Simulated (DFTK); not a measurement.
CdI$_{2}$

```
CELL_PARAMETERS angstrom
4.24400 0.00000 0.00000
-2.12200 3.67541 0.00000
0.00000 0.00000 6.85900
ATOMIC_POSITIONS crystal
I 0.66667 0.33333 0.75080
I 0.33333 0.66667 0.24920
Cd 0.00000 0.00000 0.00000
```

Space group P-3m1.

These are results of Kohn-Sham DFT of a periodic cell, PBEsol, dojo.nc.sr.PBEsol.v0_4_1.standard.upf (DFTK 0.8.2), not measurements.

**Predict the valence pseudo-density between the atoms.**

Cd–I (2.99 Å): ρ at the midpoint is about 0.26 e/Å³.

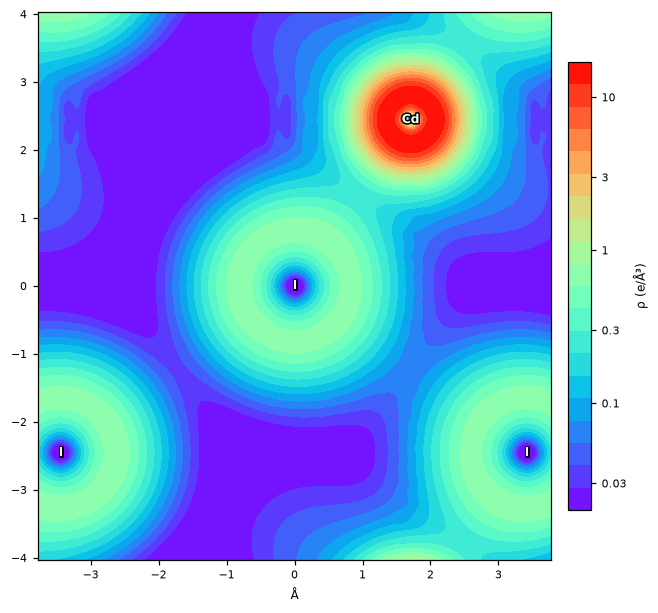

Computed valence pseudo-density on the (110) plane of the conventional cell. 

Core electrons are replaced by pseudopotentials, and the valence fields are smoothed inside the atomic spheres.

Timing: the PBEsol single point behind this (3 atoms in its input) took 20 min (wall time) on one thread of AMD EPYC (Zen 3). Command: `julia --threads=1 run.jl`. The host was shared, so the time is rough.
